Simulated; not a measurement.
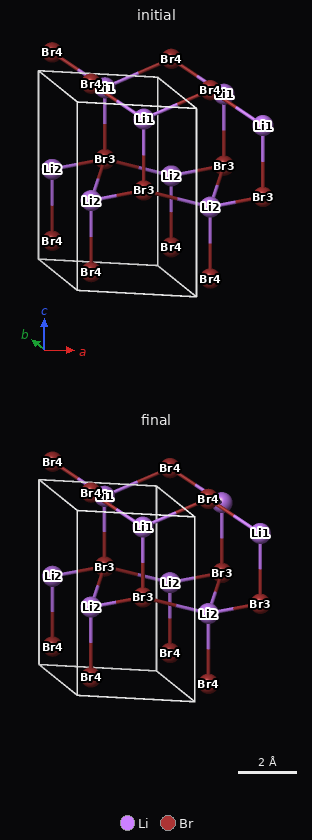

The structure of crystalline LiBr (built on the database structure type) before (top) and after (bottom) a relaxation, at one scale.

A ball-and-stick model of the cell of the calculation, repeated 2 × 2 × 1 with one cell outlined, seen slightly off an axis.

All numbers below come from DFT, PBEsol, plane waves, PAW. Set-up: plane-wave cutoff 420 eV; k-point mesh 6 × 6 × 4; occupations fermi dirac; smearing width 0.02 eV; no spin polarisation; cell and atoms relaxed; force threshold 0.005 eV/Å.

**Describe what moved and what it gained.**

The atoms keep their places relative to the cell (all moves are under 0.005 Å). The volume changes by −4.6 %, with a = b 4.189 → 4.131 Å (−1.4 %), c 6.750 → 6.625 Å (−1.9 %). Among the contacts that change: Li1–Br3 2.559 → 2.519 Å, Li1–Br4 2.553 → 2.513 Å. The space group stays P6_3mc (No. 186). After 2 accepted moves (3 points after the start) the energy has fallen by 3.2 meV per atom. The largest force component goes from 0.0016 to 0.0014 eV/Å. Pressure: −0.86 GPa at the start and 0.02 GPa at the end. The SCF was repeated once at an unchanged geometry on a basis and grid sized afresh for the cell, which shifted the energy by 0.1 meV per atom at most. The run took 8.5 s on 2 threads of Arm Neoverse N1, with other jobs on the host, peak memory 0.37 GiB.
